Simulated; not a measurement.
# MoN₂: what the fields show

Input

```
crystal:
  lattice:
    - [5.3561408333, -1.7518845925, 0.6796916802]
    - [5.3561408333, 1.7518845925, 0.6796916802]
    - [-1.0903625253, 0.0, 3.5544505717]
  atoms:
    - { symbol: Mo, position: [0.3735367717, 0.3735367717, 0.6871860311] }
    - { symbol: Mo, position: [0.6264632283, 0.6264632283, 0.3128139689] }
    - { symbol: "N", position: [0.1958566004, 0.1958566004, 0.2891546277] }
    - { symbol: "N", position: [0.8041433996, 0.8041433996, 0.7108453723] }
    - { symbol: "N", position: [0.440168659, 0.440168659, 0.2231490438] }
    - { symbol: "N", position: [0.559831341, 0.559831341, 0.7768509562] }
basis:
  ecutwfc: 420
kpoints:
  mp_grid: { grid: [16, 16, 14] }
hamiltonian:
  xc: pbesol
scf:
  occupations: { method: gaussian, width: 0.15 }
output:
  forces: true
  stress: true
  eigenvalues: true
  write_density: true
  write_potential: true
  elf: true
  volumetric_format: npy
```

Run with:

```sh
dft run input.yaml --threads 1 --pin off --max-ram 2560MiB --backend cpu --events-out ev --progress --plain --runs-dir out
```

Below, planes, directions and counts refer to the conventional cell (a = 10.80 Å, b = 3.50 Å, c = 3.72 Å, α = 90.00°, β = 99.82°, γ = 90.00°).

Space group C2/m; a cell that goes back to a database of computed crystals (as listed there, or changed since), not necessarily the ambient phase; computed without spin polarisation.

Theory: DFT PBEsol, scalar-relativistic, plane waves, PAW.

Core electrons are frozen (PAW), and the valence fields are smoothed inside the atomic spheres.

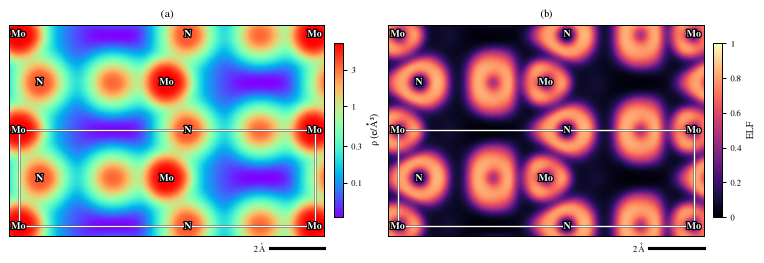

Figure 1. (a) valence charge density (pseudo); (b) electron localisation function on the (001) plane of the conventional cell.

Question: What do the fields say about this system?

Answer: The plane passes through Mo and N nuclei. Atoms just off the plane (N, 0.3 Å away) can leave unmarked features too. Mo–N (1.91 Å): ρ is about 1.2 e/Å³ halfway; the ELF peaks at about 0.80 in the valence shell of N, 0.6 Å from its nucleus, and drops to about 0.35 between the two atoms. Between the atoms the lowest density in this plane is 0.04 e/Å³. The features right at Mo lie inside the PAW spheres, where the map follows smoothed inner orbitals and isn't to be read closely.

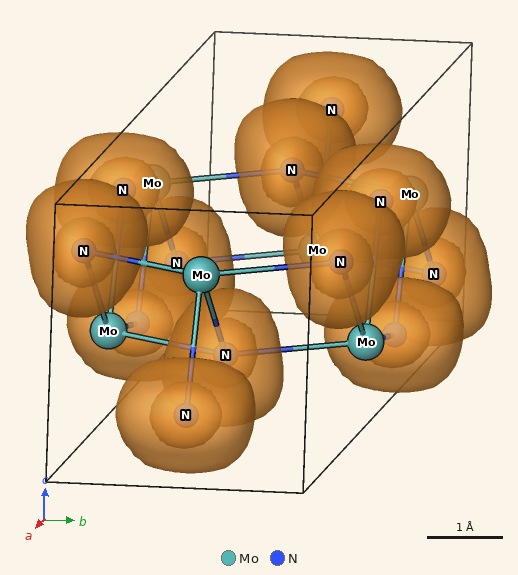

Figure 2. Isosurface of the ELF at 0.7 (orange), seen slightly off an axis. Core shells and regions of very low density are left out. Sticks mark near contacts.

Question: Describe the localisation domains.

Answer: The surface consists of eight regions wrapped around N (the valence shell of each), counted in one cell of 12 atoms. Regions shared between cells count once. Profiles from the grid: Mo–N (1.98 Å): the ELF peaks at about 0.85 in the valence shell of N, 0.6 Å from its nucleus, and is about 0.35 at the midpoint.

Question: Metal or insulator at this level of theory?

Answer: It has no gap at the Fermi level in this calculation; for some compounds with open d or f shells that is a failure of the functional, or of the magnetic order tried, and not a property.

Timing: the PBEsol single point behind this (6 atoms in its input) took 47 s (wall time) on one thread of AMD EPYC 9R45 (Zen 5), with a peak memory of 1.5 GiB. The host was shared, so the time is rough. The program was a development build.
